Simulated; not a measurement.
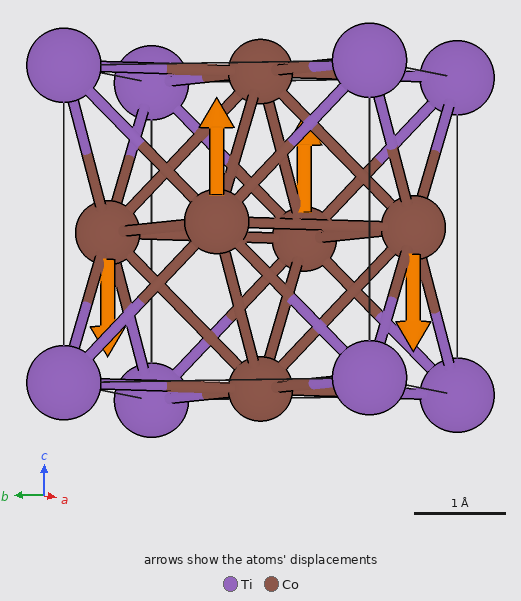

One vibrational mode of a crystal of TiCo₃ at the zone centre. The orange arrows are the displacements of the atoms (eigenvector over the root of the mass), of arbitrary overall length and sign. The picture is a ball-and-stick view of the cell of the calculation, seen from a free direction.

These are results of an electronic-structure code, DFT LDA, scalar-relativistic, plane waves, PAW, not measurements.

Input
```yaml
crystal:
  lattice:
    - [3.4942213289, 0.0, 0.0]
    - [0.0, 3.4942213289, 0.0]
    - [0.0, 0.0, 3.4942213289]
  atoms:
    - { symbol: Ti, position: [0.0, 0.0, 0.0] }
    - { symbol: Co, position: [0.0, 0.5, 0.5] }
    - { symbol: Co, position: [0.5, 0.0, 0.5] }
    - { symbol: Co, position: [0.5, 0.5, 0.0] }
basis:
  ecutwfc: 420
kpoints:
  mp_grid: { grid: [12, 12, 12] }
hamiltonian:
  xc: lda
scf:
  occupations: { method: fermi_dirac, width: 0.15 }
output:
  eigenvalues: true
phonons:
  method: dfpt
  eigenvectors: true
```

Command:
```bash
dft run input.yaml --threads 2 --pin off --max-ram 6144MiB --backend cpu --events-out ev --progress --plain --runs-dir out
```

The frequencies depend somewhat on the k-mesh and the smearing.

> Give the symmetry, activity and frequency of this mode.

This is the T₂u mode (triply degenerate; one member of the set is drawn) at 230 cm⁻¹, optical level 2 of 3, counted from below, silent by symmetry (neither infrared- nor Raman-active). The Ti atoms stay at rest; atoms of one kind move against one another, with no net shift of their sublattice.

Limits of the set-up: an element that often carries a moment was run without spin polarisation.

Cost: a run of the LDA phonon calculation behind this took 2.4 min on 2 threads of Arm Neoverse V1, with a peak memory of 2.1 GiB. The host was shared with other jobs. The program was a development build.
